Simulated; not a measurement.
**Single-point calculation, with input and output: Zn32PO31 (part 2 of 2)**

Zn32PO31 (defect cell, 64 atoms in the cell); DFT PBE, scalar-relativistic, plane waves, PAW, spin-polarised; cutoff 420 eV, 2×2×2 k-mesh, Gaussian smearing of 0.05 eV, collinear spins. The structure derives from a Materials Project entry.

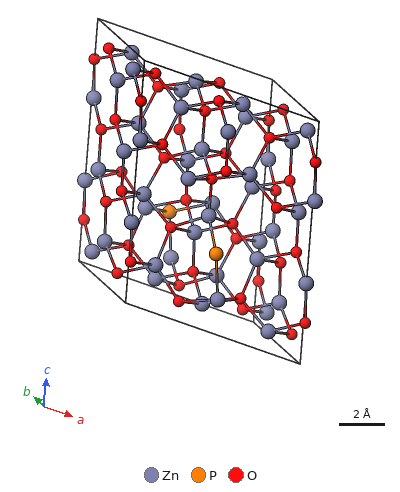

Fig. 1: The structure (ball-and-stick view of the cell of the calculation, seen slightly off an axis).

Output, continued:
```
--- Forces (eV/Å), atoms counted from 1 ---
  atom   1  Zn    -0.00353909    -0.00664885     0.00750837
  atom   2  Zn    -0.00026825     0.00256239     0.00287698
  atom   3  Zn     0.00328087    -0.00315078    -0.00280893
  atom   4  Zn     0.00002624    -0.00221401    -0.00173981
  atom   5  Zn    -0.00259481    -0.00503994    -0.00968916
  atom   6  Zn    -0.02182000    -0.00444866    -0.00505936
  atom   7  Zn    -0.00187834    -0.00861585     0.00494711
  atom   8  Zn    -0.00404141    -0.00034972    -0.00171162
  atom   9  Zn    -0.00321402     0.00686908     0.00311455
  atom  10  Zn    -0.00158115     0.00109458     0.00142300
  atom  11  Zn    -0.01153447     0.00202559     0.00985384
  atom  12  Zn    -0.00240978    -0.00225604    -0.00156460
  atom  13  Zn    -0.00009388    -0.00054614    -0.00259021
  atom  14  Zn     0.00302601    -0.00180698    -0.00326948
  atom  15  Zn    -0.00090648     0.00274968    -0.00239209
  atom  16  Zn     0.00094100    -0.00567780    -0.00839282
  atom  17  Zn     0.00431735     0.01045708    -0.00089372
  atom  18  Zn    -0.00951981     0.01204482     0.03484436
  atom  19  Zn    -0.00066283     0.00388594     0.00137540
  atom  20  Zn     0.00056056    -0.00028416    -0.00019946
  atom  21  Zn    -0.00134859     0.00100695    -0.00375810
  atom  22  Zn     0.00525148     0.00489725     0.00372992
  atom  23  Zn     0.00627351     0.00260576    -0.00495757
  atom  24  Zn    -0.00274302     0.00182861     0.00087828
  atom  25  Zn    -0.00008836     0.00820444     0.00128105
  atom  26  Zn     0.00254228     0.00084529    -0.01296555
  atom  27  Zn     0.00307150    -0.00565863    -0.00169588
  atom  28  Zn    -0.00105425     0.00141179     0.01193312
  atom  29  Zn    -0.00235588     0.00230451    -0.00347796
  atom  30  Zn     0.00812102     0.00034615     0.00139042
  atom  31  Zn     0.00147868     0.00499513     0.00278021
  atom  32  Zn     0.00252680    -0.00241877    -0.00341669
  atom  33  P      0.02511142     0.00866762    -0.02520097
  atom  34  O     -0.00334205     0.00440584    -0.00769424
  atom  35  O      0.00027292    -0.00041513    -0.00242263
  atom  36  O     -0.00044865    -0.00028535     0.00327475
  atom  37  O     -0.00482684    -0.00043935     0.00749099
  atom  38  O     -0.00080236    -0.00139440     0.00196124
  atom  39  O      0.00304371     0.00103455     0.00156775
  atom  40  O      0.00261741    -0.00097541    -0.00001664
  atom  41  O     -0.00026553    -0.00116513     0.00142883
  atom  42  O      0.02895114    -0.01435424    -0.00208082
  atom  43  O     -0.00190067     0.00497299    -0.00342640
  atom  44  O      0.00028133     0.00213301    -0.00187373
  atom  45  O      0.00189697    -0.00279068     0.00622179
  atom  46  O      0.00238589    -0.00277001    -0.00363888
  atom  47  O      0.00201550    -0.00244956    -0.00006402
  atom  48  O      0.00368193     0.00281792     0.00557731
  atom  49  O     -0.00339019     0.00503870    -0.00378046
  atom  50  O      0.00039044     0.00791119     0.00100297
  atom  51  O      0.00160148    -0.00578562    -0.00319341
  atom  52  O     -0.00071470    -0.00010787    -0.00140389
  atom  53  O      0.00250954    -0.00152402     0.00364313
  atom  54  O     -0.00170512    -0.00831238     0.00427137
  atom  55  O     -0.00412090    -0.00328291     0.00276644
  atom  56  O     -0.00113100    -0.00046884     0.00145998
  atom  57  O      0.00199040    -0.00457109     0.00170761
  atom  58  O     -0.00785652    -0.00247959    -0.00015838
  atom  59  O      0.00001026     0.00139951     0.00311785
  atom  60  O     -0.00048488     0.00248897    -0.00644587
  atom  61  O      0.00213949    -0.00079862     0.00719689
  atom  62  O     -0.00604786    -0.00669644     0.00488087
  atom  63  O     -0.01215896    -0.00401424    -0.01481304
  atom  64  O      0.00053420     0.00319323     0.00129249
  max |Σ_I F_I| component: 2.47e-6 eV/Å
--- Band table (eV; the first three rows and the last of 16) ---
  k-point 0 ↑: bands = ["-11.2362", "-10.9643", "-10.9318", "-10.8341", "-10.8139", "-10.7642", "-10.7474", "-10.7300", "-10.7205", "-10.6480", ... 101 levels left out ..., "1.7070", "1.7207", "1.7303", "1.7674", "1.7778", "1.7891", "1.7980", "1.8164", "1.8368", "1.8583", "1.8842", "1.8862", "1.8869", "1.8945", "1.9173", "1.9296", "2.0007", "2.0319", "2.0550", "2.0760", "2.1195", "2.1420", "2.1501", "2.1865", "2.2060", "2.2214", "2.2297", "2.2525", "2.2619",
      "2.2750", "2.2952", "2.2975", "2.3091", "2.3146", "2.3224", "2.3277", "2.3472", "2.3545", "2.3609", "2.3631", "2.3770", "2.3829", "2.3964", "2.4004", "2.4165", "2.4209", "2.4303", "2.4343", "2.4389", "2.4420", "2.4486", "2.4668", "2.4711", "2.4812", "2.4929", "2.5067", "2.5073", "2.5167", "2.5262", "2.5298", "2.5573", "2.5633", "2.5724", "2.5868", "2.6125", "2.6311", "2.6392", "2.6447", "2.6565",
      "2.6604", "2.6668", "2.6788", "2.6866", "2.6929", "2.7048", "2.7091", "2.7177", "2.7273", "2.7346", "2.7393", "2.7967", "2.8068", "3.1037", "3.1363", "3.1559", "3.1658", "3.1781", "3.1970", "3.2955", "3.3658", "3.3862", "3.4110", "3.4217", "3.4582", "3.4765", "3.4885", "3.4927", "3.5167", "3.5197", "3.5386", "3.5462", "3.5835", "3.6385", "3.9418", "3.9664", "4.0530", "4.0867", "4.1016", "4.1203",
      "4.1827", "4.2334", "4.2606", "4.2801", "4.2881", "4.2933", "4.3115", "4.3264", "4.3349", "4.4103", "4.5173", "4.5318", "4.5788", "4.5971", "4.6735", "4.7935", "4.8221", "5.0026", "5.0063", "5.0164", "5.0302", "5.0726", "5.1257", "5.1670", "5.1692", "5.1900", "5.2010", "5.2293", "5.2786", "5.2854", "5.3037", "5.3284", "5.3561", "5.3769", "5.4177", "5.4570", "5.5725", "5.6728", "5.7248", "5.7427",
      "5.7692", "5.7959", "5.8293", "5.8442", "5.8503", "5.8709", "5.9277", "5.9451", "5.9905", "5.9937", "6.0359", "6.0402", "6.0551", "6.0672", "6.0857", "6.1190", "6.1544", "6.2257", "6.2423", "6.2790", "6.3593", "6.4157", "6.6170", "6.6715", "6.7054", "7.1567", "7.2063", "7.2426", "7.8959", "10.3441", "10.3495", "11.1725", "11.3143", "11.4071", "11.5418", "11.5898", "11.6154", "11.6619", "11.7760", "11.9833",
      "12.1742", "12.5608", "12.7430", "12.7972", "12.8347", "12.9065", "13.0084", "13.1837", "13.2823", "13.4115", "13.4930"]
  k-point 1 ↑: bands = ["-11.1761", "-11.1315", "-10.8340", "-10.8159", "-10.8005", "-10.7824", "-10.7403", "-10.7014", "-10.6573", "-10.6545", ... 101 levels left out ..., "1.7194", "1.7447", "1.7484", "1.7713", "1.7860", "1.7997", "1.8075", "1.8293", "1.8496", "1.8550", "1.8684", "1.8820", "1.8928", "1.9052", "1.9164", "1.9354", "1.9592", "2.0227", "2.0396", "2.0673", "2.0872", "2.1340", "2.1426", "2.1673", "2.2095", "2.2228", "2.2432", "2.2550", "2.2664",
      "2.2873", "2.2891", "2.3007", "2.3038", "2.3098", "2.3226", "2.3294", "2.3453", "2.3500", "2.3619", "2.3650", "2.3715", "2.3768", "2.3864", "2.3988", "2.4028", "2.4041", "2.4089", "2.4169", "2.4208", "2.4389", "2.4429", "2.4577", "2.4673", "2.4733", "2.4879", "2.4923", "2.5010", "2.5120", "2.5224", "2.5307", "2.5541", "2.5592", "2.5629", "2.5646", "2.5813", "2.5981", "2.6021", "2.6202", "2.6257",
      "2.6690", "2.6723", "2.6945", "2.7171", "2.7462", "2.7653", "2.7748", "2.7845", "2.7893", "2.8020", "2.8103", "2.8237", "3.0241", "3.0465", "3.0751", "3.0883", "3.1151", "3.1235", "3.1464", "3.1528", "3.1878", "3.2204", "3.2788", "3.2906", "3.4491", "3.4625", "3.5271", "3.5715", "3.6951", "3.7265", "3.7754", "3.8042", "3.8235", "3.8308", "3.8684", "3.8895", "3.9389", "3.9462", "3.9716", "3.9989",
      "4.0457", "4.0851", "4.1226", "4.1282", "4.1719", "4.2052", "4.2384", "4.2609", "4.3038", "4.3955", "4.4308", "4.4697", "4.5029", "4.5818", "4.8920", "4.9086", "5.0000", "5.0021", "5.0968", "5.1094", "5.1258", "5.1628", "5.1890", "5.2110", "5.2167", "5.2779", "5.3123", "5.3653", "5.3792", "5.4445", "5.5120", "5.5190", "5.5459", "5.5507", "5.5780", "5.5907", "5.6148", "5.6198", "5.6391", "5.6569",
      "5.6725", "5.7024", "5.7507", "5.7649", "5.7919", "5.8234", "5.8367", "5.8552", "5.8765", "5.8993", "5.9343", "5.9590", "5.9855", "6.0203", "6.0286", "6.0829", "6.1582", "6.1804", "6.1870", "6.2581", "6.3539", "6.4461", "6.5181", "6.6321", "6.6852", "6.8953", "7.1687", "7.2155", "8.8601", "8.9416", "11.1001", "11.2678", "11.2971", "11.3293", "11.7425", "11.8334", "11.9189", "12.0035", "12.1019", "12.1319",
      "12.2281", "12.2564", "12.3361", "12.4159", "12.5021", "12.5719", "12.6863", "12.7828", "12.9708", "13.2209", "13.6101"]
  k-point 2 ↑: bands = ["-11.1063", "-11.0530", "-10.9624", "-10.9236", "-10.7815", "-10.7660", "-10.7492", "-10.7207", "-10.6961", "-10.6586", ... 101 levels left out ..., "1.6865", "1.6965", "1.7026", "1.7169", "1.7219", "1.7383", "1.7574", "1.7721", "1.7803", "1.7858", "1.8001", "1.8261", "1.8471", "1.8777", "1.9046", "1.9308", "1.9398", "2.0208", "2.0518", "2.0543", "2.1191", "2.1478", "2.1540", "2.1882", "2.1973", "2.2336", "2.2579", "2.2878", "2.2955",
      "2.2996", "2.3074", "2.3147", "2.3227", "2.3327", "2.3345", "2.3438", "2.3537", "2.3605", "2.3641", "2.3757", "2.3804", "2.3870", "2.3907", "2.3966", "2.4057", "2.4142", "2.4218", "2.4358", "2.4380", "2.4440", "2.4559", "2.4656", "2.4730", "2.4811", "2.4865", "2.4958", "2.5046", "2.5182", "2.5339", "2.5415", "2.5462", "2.5516", "2.5573", "2.5731", "2.5915", "2.5990", "2.6041", "2.6147", "2.6359",
      "2.6558", "2.6628", "2.6915", "2.7088", "2.7266", "2.7292", "2.7369", "2.7477", "2.7516", "2.7607", "2.7673", "2.7767", "3.0528", "3.0738", "3.0916", "3.1300", "3.1393", "3.1610", "3.2490", "3.2730", "3.2918", "3.3087", "3.3390", "3.3759", "3.4246", "3.4569", "3.4861", "3.5186", "3.5530", "3.5801", "3.6035", "3.6272", "3.7077", "3.7479", "3.7696", "3.8250", "3.9179", "3.9872", "4.0326", "4.0653",
      "4.1079", "4.1313", "4.1894", "4.1971", "4.2150", "4.3219", "4.4112", "4.4846", "4.5052", "4.5418", "4.6057", "4.6255", "4.6682", "4.6824", "4.7175", "4.7618", "4.9046", "4.9332", "4.9684", "4.9919", "5.0103", "5.0475", "5.0610", "5.1553", "5.2062", "5.2165", "5.2800", "5.3115", "5.3351", "5.3960", "5.4536", "5.5109", "5.5189", "5.5384", "5.5536", "5.5668", "5.6350", "5.6576", "5.6703", "5.7053",
      "5.7265", "5.7487", "5.7610", "5.7672", "5.7863", "5.7947", "5.8266", "5.8638", "5.8835", "5.8911", "5.9100", "5.9126", "5.9851", "5.9990", "6.0311", "6.0516", "6.1684", "6.2348", "6.2520", "6.2960", "6.3824", "6.4120", "6.4767", "6.5692", "6.6135", "6.9899", "7.1037", "7.2016", "9.4408", "9.4950", "10.2752", "10.3654", "11.3353", "11.5324", "11.5864", "11.6106", "11.6716", "11.8431", "11.9992", "12.0621",
      "12.2858", "12.3899", "12.4727", "12.6513", "12.7388", "12.8400", "13.0587", "13.1528", "13.3209", "13.3892", "13.5339"]
  k-point 7 ↓: bands = ["-10.9747", "-10.9573", "-10.9336", "-10.9048", "-10.9030", "-10.8600", "-10.7395", "-10.7222", "-10.7119", "-10.6809", ... 101 levels left out ..., "1.6928", "1.7159", "1.7243", "1.7331", "1.7388", "1.7646", "1.7694", "1.7872", "1.7970", "1.8004", "1.8409", "1.8501", "1.8704", "1.8859", "1.9241", "2.0290", "2.0307", "2.0392", "2.1286", "2.1412", "2.1466", "2.1903", "2.2070", "2.2204", "2.2349", "2.2521", "2.2637", "2.2836", "2.2868",
      "2.2944", "2.3070", "2.3217", "2.3239", "2.3350", "2.3438", "2.3485", "2.3564", "2.3637", "2.3650", "2.3778", "2.3847", "2.3892", "2.4025", "2.4038", "2.4083", "2.4197", "2.4397", "2.4537", "2.4690", "2.4713", "2.4811", "2.4858", "2.4913", "2.5001", "2.5048", "2.5060", "2.5095", "2.5172", "2.5286", "2.5351", "2.5433", "2.5532", "2.5624", "2.5738", "2.5874", "2.6066", "2.6513", "2.6576", "2.6689",
      "2.6778", "2.6874", "2.6961", "2.6993", "2.7061", "2.7110", "2.7227", "2.7270", "2.7549", "2.7642", "2.7992", "2.8111", "2.8501", "2.8864", "2.9814", "3.0178", "3.0877", "3.1063", "3.1303", "3.1324", "3.1511", "3.1795", "3.2730", "3.3047", "3.3360", "3.3581", "3.4006", "3.4470", "3.5043", "3.5259", "3.5295", "3.5576", "3.6052", "3.6371", "3.8944", "3.9373", "3.9731", "3.9909", "4.1953", "4.2565",
      "4.2758", "4.2904", "4.3135", "4.3659", "4.5085", "4.5379", "4.5530", "4.5994", "4.6166", "4.6394", "4.6598", "4.7063", "4.7535", "4.8202", "4.8420", "4.9134", "5.0274", "5.0365", "5.0764", "5.1126", "5.1323", "5.1429", "5.1662", "5.1884", "5.2082", "5.2315", "5.2356", "5.2825", "5.2961", "5.3181", "5.3253", "5.3415", "5.3562", "5.3892", "5.4039", "5.4448", "5.4779", "5.4944", "5.5294", "5.5457",
      "5.5744", "5.6162", "5.6358", "5.6551", "5.6615", "5.7440", "5.7518", "5.7822", "5.8924", "6.0023", "6.0398", "6.0536", "6.0743", "6.0878", "6.1664", "6.2440", "6.2651", "6.3532", "6.3934", "6.4244", "6.4426", "6.4713", "6.4815", "6.4963", "6.5310", "7.1937", "7.2630", "7.5199", "10.1548", "10.1927", "10.2514", "10.3249", "10.4395", "10.5587", "11.3960", "11.5912", "11.6596", "11.7128", "12.1803", "12.2736",
      "12.5042", "12.6156", "12.6830", "12.8209", "12.8493", "12.9467", "12.9871", "13.0087", "13.1589", "13.2607", "13.2756"]
--- Löwdin populations: 64 sites ---
  site symbol       q [e]    m [muB]
     0     Zn     10.5709     0.0010
     1     Zn     10.5699     0.0016
     2     Zn     10.5653     0.0003
     3     Zn     10.5716     0.0004
     4     Zn     10.5694     0.0020
     5     Zn     10.5953     0.0257
     6     Zn     10.5657     0.0000
     7     Zn     10.5680     0.0001
     8     Zn     10.5726    -0.0000
     9     Zn     10.5701     0.0007
    10     Zn     10.6040     0.0141
    11     Zn     10.5703     0.0004
    12     Zn     10.5702     0.0010
    13     Zn     10.5654     0.0005
    14     Zn     10.5668     0.0001
    15     Zn     10.5652     0.0001
    16     Zn     10.6135     0.0159
    17     Zn     10.6181     0.0129
    18     Zn     10.5680     0.0005
    19     Zn     10.5681     0.0003
    20     Zn     10.5670     0.0006
    21     Zn     10.5648     0.0023
    22     Zn     10.5653     0.0016
    23     Zn     10.5686     0.0000
    24     Zn     10.5648     0.0013
    25     Zn     10.5617     0.0049
    26     Zn     10.5744     0.0000
    27     Zn     10.5656     0.0046
    28     Zn     10.5682     0.0002
    29     Zn     10.5739     0.0000
    30     Zn     10.5718     0.0000
    31     Zn     10.5722     0.0001
    32      P      6.2753     0.5249
    33      O      7.2591     0.0013
    34      O      7.2598     0.0044
    35      O      7.2642     0.0017
    36      O      7.2581     0.0036
    37      O      7.2635     0.0027
    38      O      7.2623     0.0049
    39      O      7.2599     0.0023
    40      O      7.2626     0.0026
    41      O      7.2129     0.1197
    42      O      7.2506     0.0015
    43      O      7.2627     0.0021
    44      O      7.2628     0.0034
    45      O      7.2528     0.0012
    46      O      7.2564     0.0009
    47      O      7.2553     0.0009
    48      O      7.2487     0.0238
    49      O      7.2495     0.0245
    50      O      7.2553     0.0093
    51      O      7.2586     0.0049
    52      O      7.2592     0.0012
    53      O      7.2538     0.0142
    54      O      7.2606     0.0025
    55      O      7.2613     0.0003
    56      O      7.2431     0.0461
    57      O      7.2440     0.0427
    58      O      7.2585     0.0012
    59      O      7.2556     0.0055
    60      O      7.2591     0.0017
    61      O      7.2516     0.0260
    62      O      7.2541     0.0224
    63      O      7.2600     0.0002
  spilling = 0.009499 (of n_electrons = 575.000000)
--- Band densities, each state counted as filled ---
  window                                       electrons  max residual (eV)  cut levels
  e_range: [-0.25, 0.25]             1.500000 + 2.500000             7.1e-7           0
  e_range: [-1.2, 0]               11.125000 + 10.500000             5.9e-6           0
  e_range: [0, 1.2]                  0.125000 + 1.125000             1.0e-6           0
```

Key numbers:

| quantity | value |
| --- | --- |
| outcome | converged |
| electrons treated | 575 |
| free energy | −124562.7725 eV |
| Fermi energy | 7.375 eV |
| gap on the k-point mesh | 0.05 eV |
| net moment of the cell | 1.00 μB |
| integrated absolute moment | 1.07 μB |
| largest force (length of the vector) | 0.038 eV/Å |
| wall time | 8.6 min (CPU time 67 min) |
| peak memory | 12 GiB |

Remarks:

Notes on the run: no lower state was ruled out.

Hardware used: 8 threads of Arm Neoverse N1. The host was shared, and the program was a development build.
